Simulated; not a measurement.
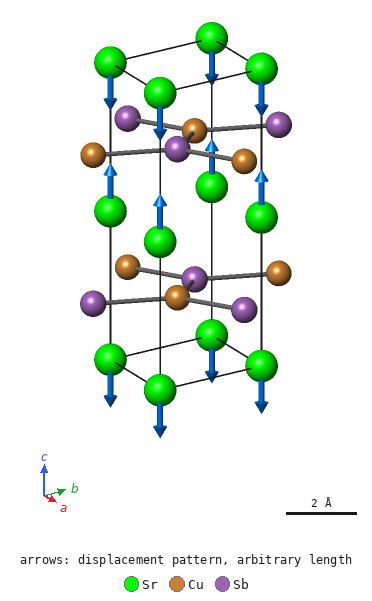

One vibrational mode of solid SrCuSb at the zone centre. The blue arrows are the displacements of the atoms (eigenvector over the root of the mass), of arbitrary overall length and sign. A ball-and-stick model of the cell of the calculation, seen slightly off an axis. Only the shorter bonds are drawn.

Computed with DFT PBEsol, scalar-relativistic, plane waves, PAW. (plane-wave cutoff 420 eV; k-point mesh 9 × 9 × 4; occupations fermi dirac; smearing width 0.15 eV; no spin polarisation)

The frequencies depend somewhat on the k-mesh and the smearing.

### What mode is this, and where does it lie in the spectrum?

This is the B₂u mode at 139 cm⁻¹, optical level 8 of 10, counted from below, silent by symmetry (neither infrared- nor Raman-active). The Cu and Sb atoms stay at rest; all motion is along c; atoms of one kind move against one another, with no net shift of their sublattice.

The PBEsol phonon run behind this took 2.3 min (wall time) on 2 threads of Intel Xeon 6975P-C (Granite Rapids), with a peak memory of 2.5 GiB. The host was shared with other jobs. The program was a development build.
